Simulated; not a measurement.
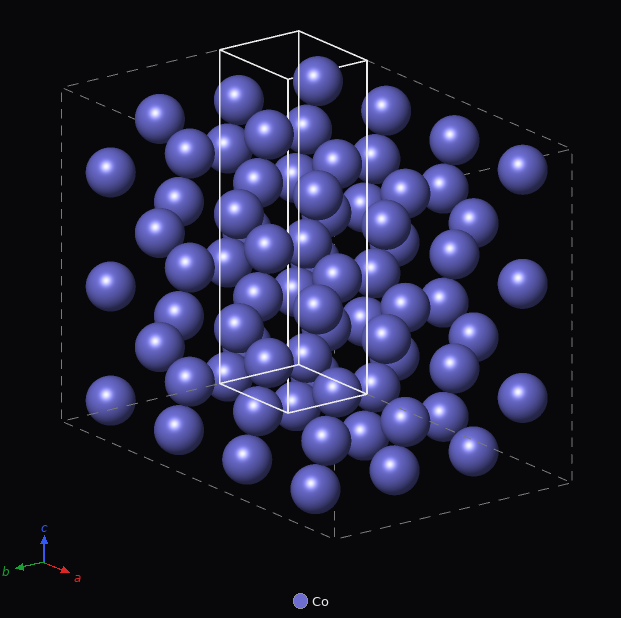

Drawn in the spheres-only manner and seen from a general direction. The structure is repeated 4×3×1 times; solid lines mark one conventional unit cell. Cell: a = 2.492 Å, b = 2.492 Å, c = 11.800 Å, α = 90.00°, β = 90.00°, γ = 120.00°.

- The element is cobalt.
- It is primitive hexagonal, space group P-3m1 (No. 164).
- The cell holds six atoms.
- Each Co is bonded to twelve Co in a distorted anticuboctahedral arrangement at about 2.2 to 2.5 Å.

The initial geometry was a structure as deposited in the Crystallography Open Database. The crystal was then opened or pressed together across a cut. It was the input of a calculation with the program.

At this level of theory the run's own cell isn't at rest (compressed, at 9 GPa and forces up to 2.7 eV/Å), so its distances can differ from those at equilibrium, the more so the softer the solid.

Timing: the PBE single point behind this (6 atoms in its input) took 50 s (wall time) on 2 threads of AMD EPYC 9R45 (Zen 5), with a peak memory of 2.1 GiB. The host was shared, and the program was a development build.
